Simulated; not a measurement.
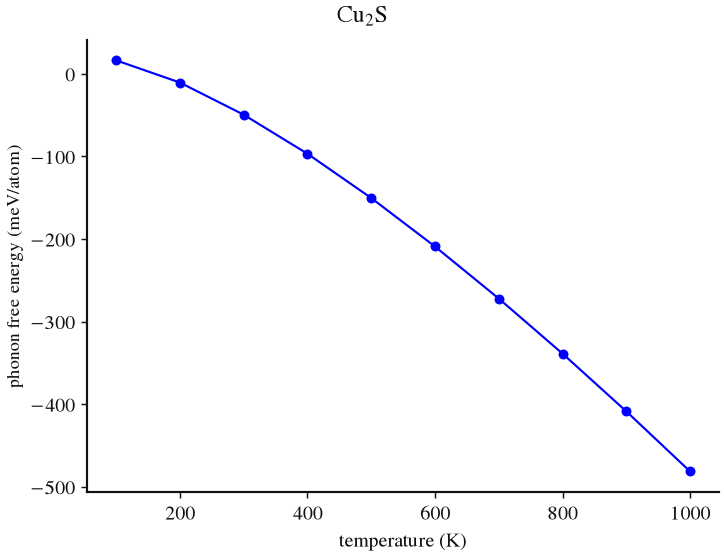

The plot gives the computed phonon free energy against temperature for Cu₂S, space group Fm-3m (No. 225).

Starting cell:
```
CELL_PARAMETERS angstrom
0.00000 2.73538 2.73538
2.73538 0.00000 2.73538
2.73538 2.73538 0.00000
ATOMIC_POSITIONS crystal
Cu 0.75000 0.75000 0.75000
Cu 0.25000 0.25000 0.25000
S 0.00000 0.00000 0.00000
```

Computed with an electronic-structure code: plane-wave density functional theory, PAW datasets, Gaussian smearing 0.15 eV: harmonic lattice thermodynamics at fixed volume from displacements in the supercell given; kB is Boltzmann's constant. Level: PBEsol, no spin polarisation.

PAW set soft_2; wave cutoff 420 eV; symmetry use detected; k mesh of unit cell 10×10×10; supercell (2, 2, 2).

From this curve and the settings, what does the calculation give for the phonon entropy and phonon heat capacity at the same points?

The phonon entropy rises from 2.188 kB/atom at temperature 100 K to 8.599 kB/atom at 1000 K. The phonon heat capacity rises from 2.194 kB/atom at temperature 100 K to 2.987 kB/atom at 1000 K.

```tsv
temperature (K)	phonon entropy (kB/atom)	phonon heat capacity (kB/atom)
100	2.188	2.194
200	3.914	2.722
300	5.050	2.867
400	5.883	2.923
500	6.539	2.950
600	7.078	2.965
700	7.536	2.974
800	7.934	2.980
900	8.285	2.984
1000	8.599	2.987
```

Keep in mind: a metal or a gap under 0.1 eV, low and unstable modes depend on mesh and smearing.

Run time: the PBEsol phonon run behind this needed 3.1 min (wall time) on 4 threads of Arm Neoverse V1, with a peak memory of 2.5 GiB. Command: `dft run input.yaml --threads 4 --pin off --max-ram 7168MiB --backend cpu --events-out ev --progress --plain --runs-dir out`. The host was shared, so the time is rough. The program was a development build.
